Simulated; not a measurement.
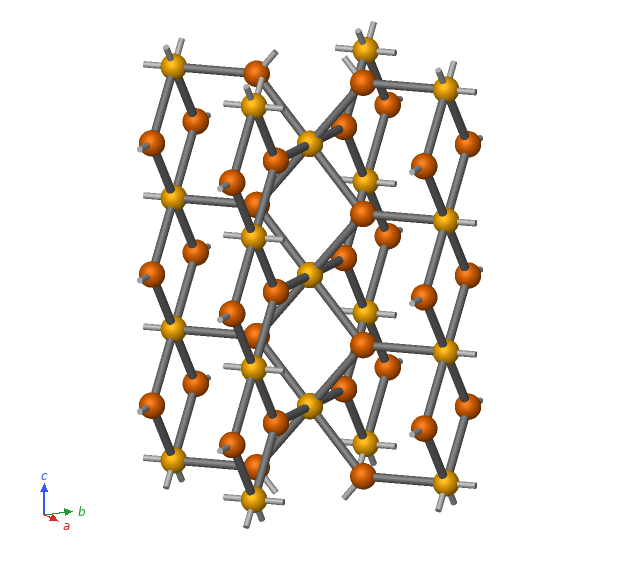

A cut-out of a periodic net derived from a crystal structure. Nodes are coloured by topological kind. Edges to nodes outside the piece are drawn as stubs.

Classify the net: periodicity, connectivity, name.

Answer. A binodal (3,6)-connected, three-periodic net. It is the rtl net, known from rutile.

Give point symbol and coordination sequence of each kind of node.

Answer. 3-connected node: 4.6^2, sequence 3, 14, 19, 62; 6-connected node: 4^2.6^10.8^3, sequence 6, 10, 38, 34.

The net was derived as follows. TiO₂ (space group P4_2/mnm, No. 136): the end point of a relaxation in a fixed cell with DFT PBE, scalar-relativistic, plane waves, PAW. Bonds are taken as O–Ti below 2.2 Å. Simplification: prune 0- and 1-connected atoms, fold 2-connected ones into links. O is a 3-connected node; Ti is a 6-connected node, in the ratio 2:1.

Run time: a run of the PBE relaxation behind this (6 atoms in its input) took 18 s on one thread of Arm Neoverse V2. The host was shared with other jobs. The program was a development build.
